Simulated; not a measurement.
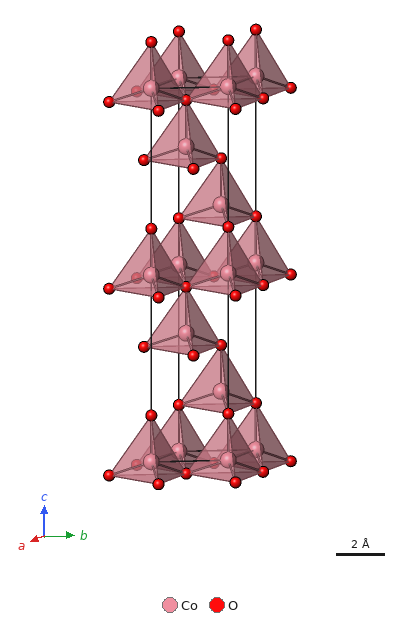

**Figure 1.** The structure (polyhedral view of the cell of the calculation, seen slightly off an axis; polyhedra are completed across the faces of the cell).

**CoO: a changed input and its effect**

System: CoO (12 atoms in the cell).
Method of run 1: DFT PBE+U, scalar-relativistic, plane waves, PAW, Ueff = 3.32 eV on Co d, spin-polarised.

The structure derives from a Materials Project entry. Text and figures count atoms from 1; the logs count them from 0 in places.

### The input, run 1
```yaml
crystal:
  lattice:
    - [3.2732651804, 0.0, 0.0]
    - [-1.6366325902, 2.8347307995, 0.0]
    - [0.0, 0.0, 15.8412842283]
  atoms:
    - { symbol: Co, position: [0.0, 0.0, 0.0005151459], spin: -2.64 }
    - { symbol: Co, position: [0.6666666667, 0.3333333333, 0.3338484792], spin: -2.64 }
    - { symbol: Co, position: [0.3333333333, 0.6666666667, 0.6671818126], spin: -2.64 }
    - { symbol: Co, position: [0.3333333333, 0.6666666667, 0.1671816664], spin: 2.64 }
    - { symbol: Co, position: [0.0, 0.0, 0.5005149997], spin: 2.64 }
    - { symbol: Co, position: [0.6666666667, 0.3333333333, 0.8338483331], spin: 2.64 }
    - { symbol: O, position: [0.3333333333, 0.6666666667, 0.2911519617] }
    - { symbol: O, position: [0.0, 0.0, 0.1244852094] }
    - { symbol: O, position: [0.0, 0.0, 0.624485295] }
    - { symbol: O, position: [0.6666666667, 0.3333333333, 0.4578185427] }
    - { symbol: O, position: [0.6666666667, 0.3333333333, 0.9578186283] }
    - { symbol: O, position: [0.3333333333, 0.6666666667, 0.791151876] }
basis:
  ecutwfc: 420
kpoints:
  mp_grid: { grid: [12, 12, 2] }
hamiltonian:
  xc: pbe
  hubbard: { sites: [{ species: Co, l: d, u_eff: 3.32 }] }
scf:
  occupations: { method: gaussian, width: 0.02 }
output:
  forces: true
  stress: true
  eigenvalues: true
  populations: true
magnetization:
  spin_polarized: true
```

Command:
```bash
dft run input.yaml --threads 1 --pin off --max-ram 2560MiB --backend cpu --events-out ev --progress --plain --runs-dir out
```

Hardware: 1 thread of Intel Xeon @ 2.50GHz (Skylake/Cascade Lake), 64 GiB of memory available, shared host.

### Output, shortened to warnings, some set-up lines, iterations and results (run 1)
```
WARN: the translation (0, 0, 0.5) carries every atom to within crystal.symmetry.tolerance of an atom of its element with the starting moment reversed, but both spin channels are solved: site 0 translated lies 1.46e-7 (fractional; 2.32e-6 Å) from site 4 (counted from 0 in this solve's list of atoms, which can differ from the deck's where the deck declares a space group, asks for a supercell or …
Basis set: ecut = 420 eV, 2921 PW (Γ), exchange–correlation on 48×48×216 points (8 copies of the dense FFT grid, shifted against one another)
Symmetry: 18 space group operations
k-points: 38 of 288 (time reversal used)
Initial density: superposition of atomic densities (chi_scale 0.1, normalization cell, long waves kept (reshape's long-wave potential 0.00 eV rms))
[...]
SCF iter   1: F=—  HF=-34155.537343 eV  |F-HF|=—  |Δ(HF+E_count)|=         —  Δρ=2.10e-1 (↑2.10e-1 ↓2.10e-1)  dr2=1.65e2  dr2_m=1.26e1  M=0.000 μB ∫|m|=9.257 μB  β_m=0.30  …
SCF iter   2: F=—  HF=-34142.443699 eV  |F-HF|=—  |Δ(HF+E_count)|=    1.31e1  Δρ=7.69e-2 (↑7.69e-2 ↓7.68e-2)  dr2=9.22e0  dr2_m=3.41e0  M=-0.000 μB ∫|m|=15.992 μB  β_m=1.00  …
SCF iter   3: F=—  HF=-34143.294383 eV  |F-HF|=—  |Δ(HF+E_count)|=   8.51e-1  Δρ=3.65e-2 (↑3.65e-2 ↓3.65e-2)  dr2=3.31e0  dr2_m=7.96e-2  M=0.000 μB ∫|m|=16.157 μB  β_m=1.00  …
SCF iter   4: F=—  HF=-34146.795151 eV  |F-HF|=—  |Δ(HF+E_count)|=    3.50e0  Δρ=3.23e-2 (↑3.23e-2 ↓3.23e-2)  dr2=3.71e0  dr2_m=4.65e-2  M=0.000 μB ∫|m|=15.865 μB  β_m=0.30  …
SCF iter   5: F=—  HF=-34147.501311 eV  |F-HF|=—  |Δ(HF+E_count)|=   7.06e-1  Δρ=1.07e-2 (↑1.07e-2 ↓1.07e-2)  dr2=2.47e-1  dr2_m=5.78e-2  M=0.000 μB ∫|m|=16.400 μB  β_m=0.39  …
[... 10 lines ...]
SCF 1 converged in 15 iterations: F = -34149.717645 eV  dr2 = 3.42e-8
SCF iter   1: F=—  HF=-34149.717645 eV  |F-HF|=—  |Δ(HF+E_count)|=         —  Δρ=3.43e-6 (↑3.43e-6 ↓3.32e-6)  dr2=3.42e-8  dr2_m=2.09e-9  M=0.000 μB ∫|m|=16.733 μB  …
SCF iter   2: F=—  HF=-34149.717645 eV  |F-HF|=—  |Δ(HF+E_count)|=   5.12e-8  Δρ=6.81e-6 (↑6.81e-6 ↓6.63e-6)  dr2=1.42e-7  dr2_m=1.48e-9  M=0.000 μB ∫|m|=16.733 μB  β_m=0.30  …
SCF iter   3: F=-34149.717645 eV  HF=-34149.717645 eV  |F-HF|=8.81e-9  |Δ(HF+E_count)|=   3.68e-8  Δρ=1.96e-6 (↑1.96e-6 ↓1.86e-6)  dr2=1.21e-8  dr2_m=6.66e-10  M=0.000 μB …
SCF 2 converged in 3 iterations: F = -34149.717645 eV  dr2 = 1.21e-8
SCF converged after 15 iterations
Magnetization: 0.0000 μB (69.0000 up, 69.0000 down)
Absolute magnetization: 16.7190 μB (∫|ρ↑−ρ↓|, with the PAW one-centre terms)
Spin contamination: 8.7232 ħ² per cell (⟨S²⟩ above its minimum at these occupations)
Per-site moments (μB) at R_I (Å): [(-2.396794103103727, 0.8100860671100408), (-2.3967941031037254, 0.8100860671100409), (-2.3967941031037268, 0.8100860671100413), (2.3967966712414808, 0.8100875818140354), (2.396796671241482, 0.8100875818140356), (2.39679667124148, 0.8100875818140362), …
Free energy (F): -34149.717645 eV
Harris-Foulkes:  -34149.717645 eV  (|F-HF|=1.13e-8)
Internal energy: -34149.717645 eV  (E = F + TS)
E sigma→0 (E₀):  -34149.717645 eV
Fermi energy:    9.784701 eV
--- Per-component energies (eV) ---
  E_band       = -2403.078323
  E_kinetic    = 3701.154160
  E_local      = -23830.283598  (includes V_loc(G=0)·N_el)
  E_nonlocal   = 3077.995417
  E_hartree    = 9819.859025
  E_xc         = -1369.755410
  E_vxc        = -1759.431353  (∫ρ·V_xc dr)
  E_hubbard    = 3.786472  (on-site DFT+U / exact-exchange correction)
  E_vhub       = -65.268822  (the Hubbard potential's part of the band-sum identity)
  E_paw        = -10059.115193  (= ΣΔE_a)
  E_vpaw       = -3167.008783  (= ΣTr[D̂ρ^β])
  E_aug_tail   = 0.015336  (compensation charges beyond the density's cutoff)
  E_ewald      = -15493.373853
  E_smearing   = -0.000000  (= −TS)
  E_closure    = -0.000000  (closes the sum)
  Σ components = -34149.717645   (vs F -34149.717645, Δ=0.00e0)
--- Forces (eV/Å), atoms counted from 1 ---
  atom   1  Co     0.00000000     0.00000000     0.00066640
  atom   2  Co    -0.00000000     0.00000000     0.00066640
  atom   3  Co    -0.00000000     0.00000000     0.00066640
  atom   4  Co    -0.00000000     0.00000000     0.00070915
  atom   5  Co    -0.00000000     0.00000000     0.00070915
  atom   6  Co    -0.00000000     0.00000000     0.00070915
  atom   7  O     -0.00000000    -0.00000000    -0.00070056
  atom   8  O     -0.00000000    -0.00000000    -0.00066845
  atom   9  O     -0.00000000    -0.00000000    -0.00070056
  atom  10  O      0.00000000    -0.00000000    -0.00066845
  atom  11  O     -0.00000000    -0.00000000    -0.00070056
  atom  12  O      0.00000000    -0.00000000    -0.00066845
  max |Σ_I F_I| component: 1.96e-5 eV/Å
--- Stress (GPa, compression-positive) ---
        0.044601       0.000000       0.000000
       -0.000000       0.044601      -0.000000
[...]
```

The input of run 2 differs as follows (lines with − go, lines with + come):
```diff
+  ecutrho_ratio: 6
-  mp_grid: { grid: [12, 12, 2] }
+  mp_grid: { grid: [4, 4, 1] }
-  populations: true
```

Predict how the results change.

The free energy of run 2 is 2.5 meV per atom higher, the joint effect of these numerical settings. The gap on the mesh goes from 1.00 to 1.04 eV. The irreducible k-points go from 38 to 4. On the same kind of shared host run 2 took about 0.17 times as long.

### Output, shortened to warnings, some set-up lines, iterations and results (run 2)
```
Basis set: ecut = 420 eV, 2921 PW (Γ), exchange–correlation on 54×54×270 points (8 copies of the dense FFT grid, shifted against one another)
Symmetry: 18 space group operations
k-points: 4 of 16 (time reversal used)
Initial density: superposition of atomic densities (chi_scale 0.1, normalization cell, long waves kept (reshape's long-wave potential 0.00 eV rms))
[...]
SCF iter   1: F=—  HF=-34155.637893 eV  |F-HF|=—  |Δ(HF+E_count)|=         —  Δρ=2.12e-1 (↑2.12e-1 ↓2.12e-1)  dr2=1.68e2  dr2_m=1.31e1  M=-0.000 μB ∫|m|=9.016 μB  β_m=0.30  …
SCF iter   2: F=—  HF=-34143.652080 eV  |F-HF|=—  |Δ(HF+E_count)|=    1.20e1  Δρ=9.22e-2 (↑9.22e-2 ↓9.22e-2)  dr2=1.69e1  dr2_m=4.01e0  M=0.000 μB ∫|m|=16.252 μB  β_m=1.00  …
SCF iter   3: F=—  HF=-34143.337538 eV  |F-HF|=—  |Δ(HF+E_count)|=   3.15e-1  Δρ=3.94e-2 (↑3.94e-2 ↓3.94e-2)  dr2=4.14e0  dr2_m=8.55e-2  M=0.000 μB ∫|m|=16.241 μB  β_m=0.30  …
SCF iter   4: F=—  HF=-34148.091319 eV  |F-HF|=—  |Δ(HF+E_count)|=    4.75e0  Δρ=5.30e-2 (↑5.30e-2 ↓5.30e-2)  dr2=1.04e1  dr2_m=2.53e-1  M=0.000 μB ∫|m|=15.510 μB  β_m=0.30  …
SCF iter   5: F=—  HF=-34147.338714 eV  |F-HF|=—  |Δ(HF+E_count)|=   7.53e-1  Δρ=1.28e-2 (↑1.28e-2 ↓1.28e-2)  dr2=2.16e-1  dr2_m=1.24e-1  M=0.000 μB ∫|m|=16.323 μB  β_m=1.00  …
[... 14 lines ...]
SCF 1 converged in 19 iterations: F = -34149.687907 eV  dr2 = 7.40e-9
SCF iter   1: F=—  HF=-34149.687907 eV  |F-HF|=—  |Δ(HF+E_count)|=         —  Δρ=1.62e-6 (↑1.54e-6 ↓1.62e-6)  dr2=7.45e-9  dr2_m=5.02e-10  M=0.000 μB ∫|m|=16.742 μB  …
SCF iter   2: F=—  HF=-34149.661422 eV  |F-HF|=—  |Δ(HF+E_count)|=   2.65e-2  Δρ=1.11e-3 (↑1.10e-3 ↓1.11e-3)  dr2=3.26e-3  dr2_m=3.24e-4  M=0.000 μB ∫|m|=16.736 μB  …
SCF iter   3: F=—  HF=-34149.688083 eV  |F-HF|=—  |Δ(HF+E_count)|=   2.67e-2  Δρ=5.48e-4 (↑5.48e-4 ↓5.42e-4)  dr2=9.93e-4  dr2_m=1.95e-5  M=0.000 μB ∫|m|=16.739 μB  …
SCF iter   4: F=—  HF=-34149.687898 eV  |F-HF|=—  |Δ(HF+E_count)|=   1.85e-4  Δρ=3.06e-5 (↑3.06e-5 ↓3.03e-5)  dr2=2.30e-6  dr2_m=2.00e-7  M=0.000 μB ∫|m|=16.742 μB  …
an SCF along what the orbitals of the run's state read of its open shells (or to have them read: on a GPU, or by another smearing), with 9 of the crystal's symmetry operations given up, reached no lower state that the run goes on to. This is no proof of a minimum
SCF converged after 19 iterations
Magnetization: 0.0000 μB (69.0000 up, 69.0000 down)
Absolute magnetization: 16.7286 μB (∫|ρ↑−ρ↓|, with the PAW one-centre terms)
Spin contamination: 8.7215 ħ² per cell (⟨S²⟩ above its minimum at these occupations)
Per-site moments (μB) at R_I (Å): [(-2.396460980778367, 0.8100860671100408), (-2.3964609807783654, 0.8100860671100409), (-2.3964609807783654, 0.8100860671100413), (2.3964633120205288, 0.8100875818140354), (2.39646331202053, 0.8100875818140356), (2.3964633120205288, 0.8100875818140362), …
Free energy (F): -34149.687907 eV
Harris-Foulkes:  -34149.687907 eV  (|F-HF|=2.10e-9)
Internal energy: -34149.687907 eV  (E = F + TS)
E sigma→0 (E₀):  -34149.687907 eV
Fermi energy:    9.766692 eV
--- Per-component energies (eV) ---
  E_band       = -2402.394516
  E_kinetic    = 3701.251570
  E_local      = -23831.229338  (includes V_loc(G=0)·N_el)
  E_nonlocal   = 3078.264132
  E_hartree    = 9820.623555
  E_xc         = -1369.721069
  E_vxc        = -1759.385199  (∫ρ·V_xc dr)
  E_hubbard    = 3.784593  (on-site DFT+U / exact-exchange correction)
  E_vhub       = -65.280062  (the Hubbard potential's part of the band-sum identity)
  E_paw        = -10059.290911  (= ΣΔE_a)
  E_vpaw       = -3167.275137  (= ΣTr[D̂ρ^β])
  E_aug_tail   = 0.003413  (compensation charges beyond the density's cutoff)
  E_ewald      = -15493.373853
  E_smearing   = -0.000000  (= −TS)
  E_closure    = -0.000000  (closes the sum)
  Σ components = -34149.687907   (vs F -34149.687907, Δ=0.00e0)
--- Forces (eV/Å), atoms counted from 1 ---
  atom   1  Co     0.00000000     0.00000000     0.00587508
  atom   2  Co     0.00000000     0.00000000     0.00587508
  atom   3  Co    -0.00000000     0.00000000     0.00587508
  atom   4  Co     0.00000000     0.00000000     0.00592410
  atom   5  Co     0.00000000     0.00000000     0.00592410
  atom   6  Co    -0.00000000     0.00000000     0.00592410
  atom   7  O      0.00000000    -0.00000000    -0.00591454
  atom   8  O      0.00000000    -0.00000000    -0.00588290
  atom   9  O     -0.00000000    -0.00000000    -0.00591454
  atom  10  O     -0.00000000    -0.00000000    -0.00588290
[...]
```

### The two runs side by side

| quantity | run 1 | run 2 |
| --- | --- | --- |
| outcome | converged | converged |
| free energy per atom (eV) | −2845.8098 | −2845.8073 |
| gap on the mesh (eV) | 1.00 | 1.04 |
| net moment of the cell (μB) | 0.00 | 0.00 |
| absolute moment of the cell (μB) | 16.72 | 16.73 |
| pressure (GPa) | 0.04 | 0.07 |
| largest force (eV/Å) | 0.001 | 0.006 |
| irreducible k-points | 38 | 4 |
| plane waves at Γ | 2921 | 2921 |
| wall time (shared host) | 4 min | 39 s |

For run 1: The electronic state found may not be the lowest one. Warnings: the search outside the symmetry group is no proof of a minimum. For run 2: These settings are looser than, or depart from, a standard set-up, so the numbers are not reference values for this system.
